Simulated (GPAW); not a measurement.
System: TiSi₂, space group Fddd (No. 70), 6 atoms in the primitive cell.

```cif
data_structure
_symmetry_space_group_name_H-M 'P 1'
_symmetry_Int_Tables_number 1
_cell_length_a 5.9267
_cell_length_b 4.8869
_cell_length_c 4.7606
_cell_angle_alpha 75.793
_cell_angle_beta 53.067
_cell_angle_gamma 51.140
_cell_volume 83.88
loop_
_atom_site_label
_atom_site_type_symbol
_atom_site_fract_x
_atom_site_fract_y
_atom_site_fract_z
_atom_site_occupancy
Ti1 Ti 0.75000 0.75000 0.75000 1
Ti2 Ti 0.50000 0.50000 0.50000 1
Si1 Si 0.41257 0.08743 0.41257 1
Si2 Si 0.08743 0.41257 0.08743 1
Si3 Si 0.16257 0.83743 0.16257 1
Si4 Si 0.83743 0.16257 0.83743 1
```

Method: LDA, the program's PAW data sets (release 1.2.1) made for this functional, no spin polarisation, no spin-orbit coupling, 5×5×5 k mesh, 600 eV cutoff, Fermi-Dirac smearing of 0.05 eV (GPAW).

What does the calculation give for the electronic structure? The path is Γ–Y–T–Z–Γ–X–A1–Y|T–X1|X–A–Z|L–Γ.

A metal: 4 bands cross the Fermi level along this path. Bands cross the Fermi level on Γ–Y, Z–Γ, Γ–X, X–A1, T–X1, X–A and L–Γ, and not on Y–T, T–Z, A1–Y and A–Z. At A1 the nearest levels lie 1.30 eV below and 1.48 eV above the Fermi level.

The k mesh is thin for a metal, so its Fermi level is uncertain. The cell is at −5 GPa in this functional. The cell is a database's computed one. Bands are joined in order of energy, so crossings between the computed points show as kinks or gaps. In reduced coordinates of the cell that was run, Y is (0.5, 0, 0.5), T is (1, 0.5, 0.5), Z is (0.5, 0.5, 0), X is (0, 0.413, 0.413), A1 is (0.5, 0.244, 0.744), X1 is (1, 0.587, 0.587), A is (0.5, 0.756, 0.256) and L is (0.5, 0.5, 0.5).

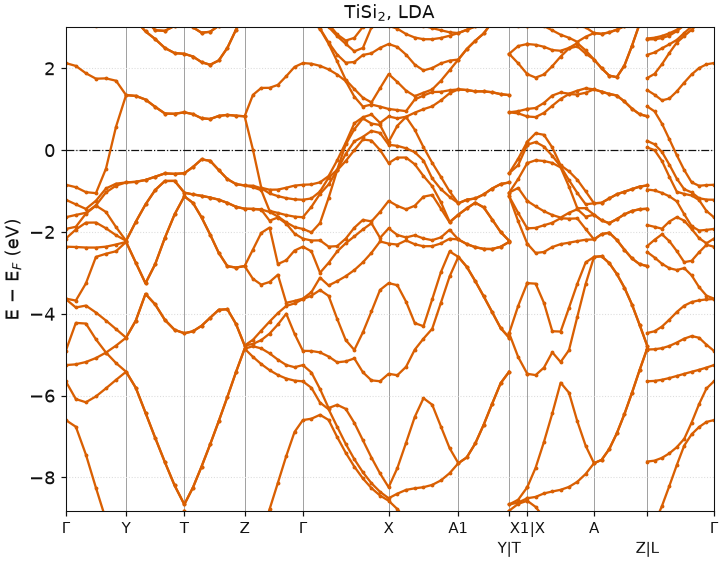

Band structure. Energies are counted from the Fermi level.

Cost: the LDA band structure behind this (6 atoms in its input) needed 4.7 min (wall time) on one thread of Arm Neoverse V2. The host was shared with other jobs.
